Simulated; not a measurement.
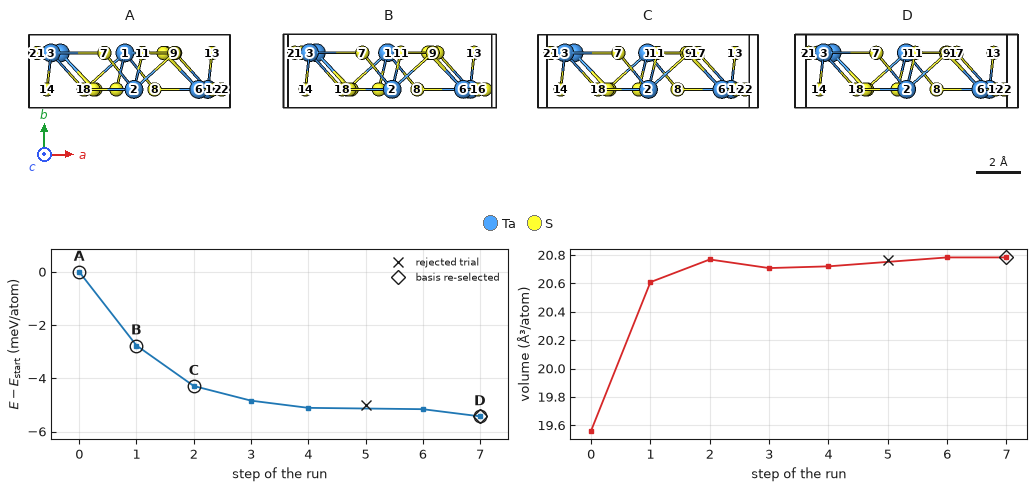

Frames of a relaxation of solid TaS₃ (built on the database_11 type) (coarse preliminary run), marked on the history of the run. A ball-and-stick model of the cell of the calculation, seen along the c axis.

Case: structure listed in a database for this formula (P2_1/m, No. 11).

Method: DFT PBE, scalar-relativistic, plane waves, PAW. (plane-wave cutoff 420 eV; k-point mesh 2 × 6 × 2; occupations gaussian; smearing width 0.1 eV; no spin polarisation; cell and atoms relaxed; force threshold 0.04 eV/Å; at most 70 steps)

> What happens along the run?

The largest moves relative to the cell, 0.25 Å, are those of S atoms. Largest moves by element: S 0.25 Å, Ta 0.18 Å. Cell: a 9.763 → 10.364 Å (+6.2 %), b 3.362 → 3.370 Å (+0.2 %), c 15.081 → 15.340 Å (+1.7 %), β 108.5° → 111.4°. Volume +6.2 %. Near-neighbour distances that change, for instance: S–Ta 2.938 → 2.874 Å, S–S 2.100 → 2.163 Å, S–S 2.062 → 2.098 Å, S–Ta 2.769 → 2.742 Å. The space group stays P2_1/m (No. 11). After 5 accepted moves (7 points after the start) the energy has fallen by 5.4 meV per atom. The largest force component goes from 0.43 to 0.014 eV/Å. Pressure: 1.46 GPa at the start and 0.01 GPa at the end. The line search rejected the trial step at point 5 of the run, counted from 0. The SCF was repeated once at an unchanged geometry on a basis and grid sized afresh for the cell, which shifted the energy by 0.3 meV per atom at most. From step 0 to 1: S atoms move most (0.17 Å), volume +5.4 %, energy −2.8 meV per atom. From step 1 to 2: S atoms move most (0.04 Å), volume +0.8 %, energy −1.5 meV per atom. From step 2 to 7: S atoms move most (0.08 Å), energy −1.1 meV per atom.

| step | E − E(0), meV/atom | largest force component, eV/Å | pressure, GPa | volume, Å³/atom | note |
| --- | --- | --- | --- | --- | --- |
| 0 | 0.00 | 0.4312 | 1.46 | 19.561 |  |
| 1 | -2.77 | 0.1804 | 0.02 | 20.609 |  |
| 2 | -4.29 | 0.1431 | -0.37 | 20.769 |  |
| 3 | -4.84 | 0.1165 | -0.21 | 20.708 |  |
| 4 | -5.11 | 0.0434 | 0.07 | 20.720 |  |
| 5 | -5.02 | 0.1493 | 0.01 | 20.767 | rejected |
| 6 | -5.16 | 0.0144 | 0.00 | 20.783 |  |
| 7 | -5.43 | 0.0144 | 0.01 | 20.783 | same geometry, new basis |

Time and hardware: the PBE cell relaxation behind this (24 atoms in its input) took 2.9 min of wall time on 4 threads of Arm Neoverse V1, with a peak memory of 1.8 GiB. The command was `dft run input.yaml --threads 4 --pin off --max-ram 10240MiB --backend cpu --events-out ev --progress --plain --runs-dir out`. The host was shared with other jobs. The program was a development build.
